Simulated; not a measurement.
# CuO (P4/mmm): relaxation of cell and atoms with r2SCAN+U

Aim: the relaxation of cell and atoms of CuO with r2SCAN+U.

Program: an electronic-structure code. These are calculated values, not measurements. Logs are shortened: lines on timing, memory, paths and dates and some standing lists are left out, and cuts for length are marked.

### 1 The crystal as given

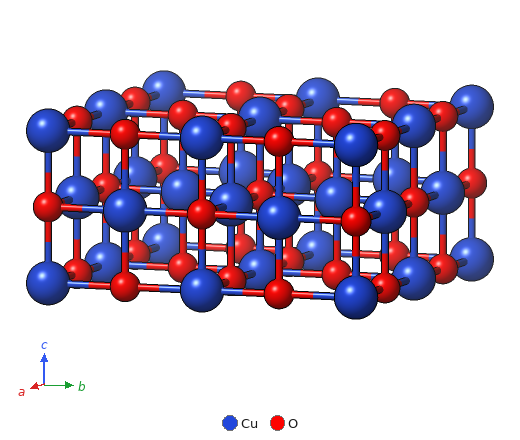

The structure, seen slightly off an axis (copper blue, oxygen red).

Measurements of this composition are mostly on another form, of space group No. 15.

### 2 Relaxation of cell and atoms, r2SCAN+U

The input, input.yaml:

```yaml
crystal:
  lattice:
    - [4.160937, 0.0, 0.0]
    - [0.0, 4.160937, 0.0]
    - [0.0, 0.0, 3.887643]
  atoms:
    - { symbol: Cu, position: [0.5, 0.0, 0.5] }
    - { symbol: Cu, position: [0.0, 0.5, 0.5] }
    - { symbol: Cu, position: [0.0, 0.0, 0.0] }
    - { symbol: O, position: [0.0, 0.0, 0.5] }
    - { symbol: O, position: [0.5, 0.0, 0.0] }
    - { symbol: O, position: [0.0, 0.5, 0.0] }
hamiltonian:
  xc: r2scan
  pseudopotentials: { kind: paw }
  hubbard: { sites: [{ species: Cu, l: d, u_eff: 4.5 }] }
kpoints:
  mp_grid: { grid: [7, 7, 7] }
scf:
  occupations: { method: fermi_dirac, width: 0.05 }
output:
  forces: true
  stress: true
  eigenvalues: true
relax:
  f_tol: 0.01
  max_steps: 40
  cell: { stress_tol: 0.05 }
```

Potentials or basis: built-in PAW.

On the command line:

```sh
dft run input.yaml --threads 2 --pin off --max-ram 5632MiB --backend cpu --events-out ev --progress --plain --runs-dir out
```

What it wrote:

```text
Warning: RAYON_NUM_THREADS=2 ignored (pool sized by the plan → 2); use --threads N
Cu: projections on atomic orbitals take those of the free atom [Ne] 3s2 3p6 3d10 4s1, of charge +0.00 (hamiltonian.pseudopotentials.projection_atoms); the dataset's partial waves leave at most 2.0e-6 of an orbital's norm unspanned inside its sphere
O: projections on atomic orbitals take those of the free atom [He] 2s2 2p4, of charge +0.00 (hamiltonian.pseudopotentials.projection_atoms); the dataset's partial waves leave at most 1.9e-8 of an orbital's norm unspanned inside its sphere
Engine: dft, x86_64-unknown-linux-gnu
Pseudopotentials: kind: paw
Pseudopotential: Cu, paw, valence charge 19, recommended cutoff 500 eV (meta_gga), Cu.paw
Pseudopotential: O, paw, valence charge 6, recommended cutoff 500 eV (meta_gga), O.paw
Functional definition: r2SCAN
  parameter k0 = 0.174
  parameter k1 = 0.065
  parameter a1 = 4.9479
  exchange = r2scan_x(k0 = k0, k1 = k1, a1 = a1)
  correlation = r2scan_c
Crystal: 6 atoms, lattice volume = 67.308 Å³
Basis set: ecut = 500 eV, 1687 PW (Γ), exchange–correlation on 128×128×120 points (64 copies of the dense FFT grid, shifted against one another)
Bands: 45, of which v1, the nominal top of the filled ones, is band 38 counted from 1 (37 counted from 0)
Symmetry: 16 space group operations
Space group: P4/mmm (ITA 123), of the structure as read, at distance tolerance 4.1e-5 Å
k-points: 40 of 343
Non-local potential: Cu, projectors of the file, l = 0: 3, l = 1: 2, l = 2: 3, l = 3: 1
Non-local potential: O, projectors of the file, l = 0: 2, l = 1: 2, l = 2: 1
PAW form: soft (Blöchl's): semilocal exchange-correlation on the pseudo side does not see the compensation charge
PAW frozen core: Cu, regenerated for the run's functional (the file was generated under x = pbe(κ = 0.804, μ = 0.2195149727645171), c = pbe(β = 0.06672455060314922))
PAW frozen core: O, regenerated for the run's functional (the file was generated under x = pbe(κ = 0.804, μ = 0.2195149727645171), c = pbe(β = 0.06672455060314922))
PAW one-centre angular grid: Cu, 590 points (default); XC on 160 Gauss nodes
PAW one-centre angular grid: O, 302 points (default); XC on 160 Gauss nodes
Initial density: superposition of atomic densities (chi_scale 0.1, normalization cell, long waves of neutral atoms under a Hubbard term (reshape's long-wave potential 0.03 eV rms, cloud 1.98 Å wide))
Initial wavefunctions: pseudopotential atomic-orbital guess
Functional: x = r2scan, c = r2scan; τ floored in thin density (d = 2e-4 eV/Å³)
SCF iter   1: F=—  HF=-21591.100796 eV  |F-HF|=—  |Δ(HF+E_count)|=         —  Δρ=1.00e-1  dr2=4.38e0  dr2_τ=1.96e-2  ethr=3.10e-3  ⟨swp⟩=5.8  Hψ=5877  notcnv=0  defer=3
preconditioner: auto → LDOS  [metal: Δε(μ)=0.005 eV  Ē_g=13.017 eV  σ=0.050 eV  W_gap=0.02  n_scr=26 (ndim 8)  ℏωp=32.3 eV  f_vac=0.111  D(μ)=3.27/eV (n_scr^D=26)  β→1.0]
SCF iter   2: F=—  HF=-21599.738315 eV  |F-HF|=—  |Δ(HF+E_count)|=    8.64e0  Δρ=3.79e-1  dr2=6.71e1  dr2_τ=8.04e-1  ethr=3.10e-3  ⟨swp⟩=3.9  Hψ=4510  notcnv=0  defer=68  recentre
SCF iter   3: F=—  HF=-21591.125054 eV  |F-HF|=—  |Δ(HF+E_count)|=    8.61e0  Δρ=8.25e-2  dr2=3.01e0  dr2_τ=7.80e-2  ethr=3.10e-3  ⟨swp⟩=3.0  Hψ=4739  notcnv=0  defer=73
SCF iter   4: F=—  HF=-21591.053105 eV  |F-HF|=—  |Δ(HF+E_count)|=   7.19e-2  Δρ=3.24e-2  dr2=2.81e-1  dr2_τ=2.42e-2  ethr=3.10e-3  ⟨swp⟩=2.1  Hψ=2432  notcnv=0  defer=74
SCF iter   5: F=—  HF=-21591.191225 eV  |F-HF|=—  |Δ(HF+E_count)|=   1.38e-1  Δρ=2.27e-2  dr2=1.61e-1  dr2_τ=1.17e-2  ethr=3.75e-4  ⟨swp⟩=2.2  Hψ=2445  notcnv=0  defer=73
SCF iter   6: F=—  HF=-21591.219744 eV  |F-HF|=—  |Δ(HF+E_count)|=   2.85e-2  Δρ=1.07e-2  dr2=4.06e-2  dr2_τ=1.79e-3  ethr=2.15e-4  ⟨swp⟩=2.1  Hψ=2770  notcnv=0  defer=71
SCF iter   7: F=—  HF=-21591.233573 eV  |F-HF|=—  |Δ(HF+E_count)|=   1.38e-2  Δρ=1.37e-2  dr2=9.34e-2  dr2_τ=1.11e-3  ethr=5.41e-5  ⟨swp⟩=2.0  Hψ=2109  notcnv=0  defer=71
SCF iter   8: F=—  HF=-21591.224054 eV  |F-HF|=—  |Δ(HF+E_count)|=   9.52e-3  Δρ=2.26e-3  dr2=1.66e-3  dr2_τ=8.03e-5  ethr=5.41e-5  ⟨swp⟩=2.0  Hψ=2716  notcnv=0  defer=71
[... 67 lines left out ...]
SCF iter   3: F=—  HF=-21591.234937 eV  |F-HF|=—  |Δ(HF+E_count)|=   6.07e-7  Δρ=1.17e-4  dr2=4.95e-6  dr2_τ=1.36e-7  ethr=7.99e-10  ⟨swp⟩=2.2  Hψ=3335  notcnv=0
SCF iter   4: F=—  HF=-21591.234936 eV  |F-HF|=—  |Δ(HF+E_count)|=   1.29e-6  Δρ=1.23e-5  dr2=3.44e-8  dr2_τ=4.50e-9  ethr=7.99e-10  ⟨swp⟩=2.0  Hψ=3328  notcnv=0
SCF iter   5: F=—  HF=-21591.234936 eV  |F-HF|=—  |Δ(HF+E_count)|=   2.28e-8  Δρ=1.35e-5  dr2=7.44e-8  dr2_τ=2.51e-9  ethr=4.59e-11  ⟨swp⟩=2.0  Hψ=3309  notcnv=0
SCF iter   6: F=—  HF=-21591.234936 eV  |F-HF|=—  |Δ(HF+E_count)|=  3.60e-10  Δρ=6.98e-6  dr2=1.94e-8  dr2_τ=8.52e-10  ethr=4.59e-11  ⟨swp⟩=2.0  Hψ=3184  notcnv=0
SCF iter   7: F=—  HF=-21591.234936 eV  |F-HF|=—  |Δ(HF+E_count)|=  2.58e-10  Δρ=1.85e-6  dr2=1.37e-9  dr2_τ=1.01e-10  ethr=2.59e-11  ⟨swp⟩=1.0  Hψ=1800  notcnv=0
SCF iter   8: F=—  HF=-21591.234936 eV  |F-HF|=—  |Δ(HF+E_count)|=  3.64e-12  Δρ=7.86e-7  dr2=2.06e-10  dr2_τ=1.35e-11  ethr=1.83e-12  ⟨swp⟩=2.0  Hψ=2262  notcnv=0
SCF iter   9: F=-21591.234936 eV  HF=-21591.234936 eV  |F-HF|=7.28e-12  |Δ(HF+E_count)|=  1.82e-11  Δρ=1.97e-7  dr2=8.60e-12  dr2_τ=1.27e-12  ethr=1.00e-12  ⟨swp⟩=3.0  Hψ=6140  notcnv=0
SCF 6 converged in 9 iterations: F = -21591.234936 eV  dr2 = 8.60e-12
relax step   6: F+E_penalty+E_count = -21591.23493593 eV  Δ(F+E_penalty+E_count) = +1.262e-3 eV  max|allowed force component| = 5.654e-30 eV/Å  Δτ_max = 0.0000 Å  P = -0.004 GPa  Ω = 65.897 Å³  stress off target by 6.50e-3 GPa  SCF on the basis re-selected at this cell (its energy is not comparable with the rows above)  (9 SCF iters)
basis re-selected at this cell: Δ(F+E_penalty+E_count) = +1.262e-3 eV, ΔP = -0.004 GPa vs the last step (what re-selecting the basis moved, of the pressure what is left beyond the Pulay correction that the steps carried, after the strain that the cell walked since its last selection, with what the two solves' SCF thresholds leave and, on support functions, any second-order correction that the steps lacked; it is no measure of the basis error at this ecutwfc). This SCF's stress stands 6.50e-3 GPa from its target on what of the cell is left free (relax.cell.stress_tol is 5.00e-2 GPa) and its largest allowed force component is 5.65e-30 eV/Å (relax.f_tol is 1.00e-2 eV/Å): within both
SCF converged after 9 iterations
Free energy (F): -21591.234936 eV
Harris-Foulkes:  -21591.234936 eV  (|F-HF|=7.28e-12)
Internal energy: -21591.213329 eV  (E = F + TS)
E sigma→0 (E₀):  -21591.224132 eV
Entropy (-TS):   -0.021607 eV (-3.601 meV/atom)
Fermi energy:    9.558938 eV
--- Per-component energies (eV) ---
  E_band       = -1527.401928
  E_kinetic    = 1417.110416
  E_local      = -16013.069441  (includes V_loc(G=0)·N_el)
  E_nonlocal   = 1351.749087
  E_hartree    = 7008.434587
  E_xc         = -464.992816
  E_vxc        = -679.681962  (∫ρ·V_xc dr)
  E_hubbard    = 2.819598  (on-site DFT+U / exact-exchange correction)
  E_vhub       = -58.545118  (the Hubbard potential's part of the band-sum identity)
  E_paw        = -5526.925014  (= ΣΔE_a)
  E_vpaw       = -1607.243903  (= ΣTr[D̂ρ^β])
  E_aug_tail   = 0.003546  (compensation charges beyond the density's cutoff)
  E_vtau       = 45.406185  (kinetic-family band-sum trace: ∫τ·v_τ [+ j·A + Jᵃ·Aᵃ] dr)
  E_ewald      = -9365.344145
  E_core_change = -0.999147  (= ΣΔE_core)
  E_smearing   = -0.021607  (= −TS)
  E_closure    = 0.000000  (closes the sum)
  Σ components = -21591.234936   (vs F -21591.234936, Δ=0.00e0)
--- Forces (eV/Å), atoms counted from 1 ---
  atom   1  Cu     0.00000000    -0.00000000     0.00000000
  atom   2  Cu     0.00000000     0.00000000     0.00000000
  atom   3  Cu     0.00000000     0.00000000     0.00000000
  atom   4  O      0.00000000     0.00000000     0.00000000
  atom   5  O      0.00000000     0.00000000     0.00000000
  atom   6  O      0.00000000    -0.00000000     0.00000000
  max |Σ_I F_I| component: 3.94e-30 eV/Å
--- Stress (GPa, compression-positive) ---
       -0.006502      -0.000000      -0.000000
       -0.000000      -0.006502      -0.000000
       -0.000000      -0.000000      -0.000274
  P = ⅓ Tr σ = -0.0044 GPa (-0.044 kbar)
--- Band table (eV; the first three rows and the last of 40) ---
  k-point 0: bands = ["-105.9233", "-105.3505", "-105.3499", "-61.8132", "-61.7286", "-61.7286", "-61.3037", "-61.3022", "-61.2540", "-61.2540", "-61.0549", "-61.0549", "-11.1834", "-9.1747", "-8.7152", "3.8043", "3.9643", "3.9643", "4.7881", "4.7881", "5.1194", "5.6426", "5.8360", "6.1317", "6.1317", "6.4023", "6.4023", "6.5032", "6.5980", "6.6699", "6.6763", "6.7997", "6.9143", "6.9143", "6.9426", "7.6951", "7.9110", "8.2840", "8.2840", "11.6415", "17.0656", "18.5737", "19.5585", "19.5585", "21.6788"]
  k-point 1: bands = ["-105.9231", "-105.3506", "-105.3497", "-61.8132", "-61.7286", "-61.7286", "-61.3038", "-61.3023", "-61.2541", "-61.2541", "-61.0549", "-61.0549", "-11.1167", "-9.1682", "-8.6676", "3.4682", "3.8653", "3.8653", "4.6749", "4.6749", "5.1524", "5.5472", "5.6408", "5.7176", "5.8041", "6.0091", "6.0091", "6.4613", "6.4613", "6.5155", "6.6765", "6.9536", "7.1433", "7.1433", "7.6411", "8.1117", "8.3753", "8.4743", "8.4743", "12.2999", "17.3719", "19.0003", "19.3280", "19.3280", "20.8453"]
  k-point 2: bands = ["-105.9228", "-105.3507", "-105.3494", "-61.8133", "-61.7287", "-61.7287", "-61.3039", "-61.3025", "-61.2543", "-61.2543", "-61.0549", "-61.0549", "-10.9567", "-9.1601", "-8.5575", "2.9091", "3.6912", "3.6912", "4.3669", "4.4178", "4.4178", "4.5894", "5.2424", "5.6914", "5.7168", "5.7841", "5.7841", "6.5436", "6.6770", "6.6882", "6.6882", "6.9494", "7.5207", "7.5207", "8.1162", "8.4563", "8.8581", "8.8581", "9.1394", "13.7451", "17.9190", "18.8318", "18.8318", "20.0775", "20.1336"]
  k-point 39: bands = ["-105.9243", "-105.3515", "-105.3515", "-61.8135", "-61.7287", "-61.7287", "-61.3031", "-61.3030", "-61.2601", "-61.2478", "-61.0606", "-61.0495", "-10.5196", "-8.6706", "-8.6343", "1.5189", "1.9205", "1.9223", "3.8415", "3.8846", "3.8929", "3.9821", "3.9933", "5.8608", "5.9386", "5.9892", "6.0579", "6.2024", "6.2135", "6.4678", "7.1820", "7.5601", "7.6901", "8.7414", "9.5762", "10.6800", "10.7962", "10.8626", "10.8976", "12.5667", "17.7014", "18.9178", "19.0288", "19.9894", "20.0162"]
Occupation matrices written to <dir>
--- Relaxed structure (5 steps of the walk, 5 accepted, 1 SCFs on fresh bases) ---
  F+E_penalty+E_count = -21591.23493593 eV   max|allowed force component| = 5.654e-30 eV/Å   (the final SCF, on the basis selected at the relaxed cell)
  cell:  # Å, volume = 65.8972 Å³
    - [4.116750705591205, -1.523704084190218e-34, -3.3737546231564014e-33]
    - [4.4633756001531636e-35, 4.116750705591205, -3.0781900690711474e-36]
    - [-3.0601267019150897e-33, -2.876011839327047e-36, 3.8882829166984543]
  atoms:
    - { symbol: Cu, position: [0.5, -4.150971362479687e-35, 0.5] }
    - { symbol: Cu, position: [-1.4288080374009026e-34, 0.5, 0.5] }
    - { symbol: Cu, position: [1.900707939661752e-34, 1.788458441837891e-35, 1.0320788330633088e-36] }
    - { symbol: O, position: [-1.0427903012603234e-34, 1.4991711454327733e-35, 0.5] }
    - { symbol: O, position: [0.5, -4.828988463429182e-35, -1.1352867163696292e-35] }
    - { symbol: O, position: [1.29410864001227e-34, 0.5, 7.224551831443163e-36] }
```

It took 52 s on 2 threads of AMD EPYC 7R13 (Zen 3), shared host; peak memory 0.69 GiB.

What came out:

| Property | Result |
| --- | --- |
| Free energy | -21591.2349 eV |
| Relaxed volume | 10.98 Å³/atom |
| Relaxed cell | a = 4.117 Å, b = 4.117 Å, c = 3.888 Å, α = 90.00°, β = 90.00°, γ = 90.00° |
| Space group after relaxing | P4/mmm (No. 123) |
| Energy gained by relaxing | 1.8 meV/atom |
| Ionic steps | 6 |
| Pressure after relaxing | 0.0 GPa |
| Band gap on the k mesh | none (metal or under the smearing width) |

Step by step:
```csv
step,energy change (eV),largest force (eV/Å),volume (Å³)
1,0.0000,0.0000,67.31
2,-0.0072,0.0000,66.74
3,-0.0116,0.0000,65.95
4,-0.0120,0.0000,65.91
5,-0.0120,0.0000,65.90
6,-0.0108,0.0000,65.90
```

Final structure:
```
Cu O
1.0
     4.11675    0.00000    0.00000
     0.00000    4.11675    0.00000
     0.00000    0.00000    3.88828
Cu O
3 3
Direct
  0.50000 0.00000 0.50000
  0.00000 0.50000 0.50000
  0.00000 0.00000 0.00000
  0.00000 0.00000 0.50000
  0.50000 0.00000 0.00000
  0.00000 0.50000 0.00000
```

Levels at points of the mesh, in eV from the Fermi level:
```csv
k point,band 36,band 37,band 38,band 39,band 40,band 41
"(0.00, 0.00, 0.00)",-1.86,-1.65,-1.27,-1.27,2.08,7.51
```

Eigenvalues of the final occupation matrices:
```tsv
site	spin	trace	eigenvalues
site 1	1	4.79	0.82 0.98 0.99 1.00 1.00
site 2	1	4.79	0.82 0.98 0.99 1.00 1.00
site 3	1	4.69	0.84 0.85 1.00 1.00 1.00
```

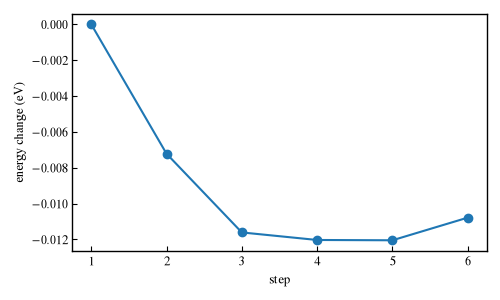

Energy along the run.

Caveat: the plane-wave basis is chosen anew once the cell has moved, so the energies of steps on either side of that aren't comparable; an odd number of electrons without spin polarisation forces a metal; a magnetic or distorted state may lie lower; the run has no spin polarisation, though such a crystal can be magnetic.
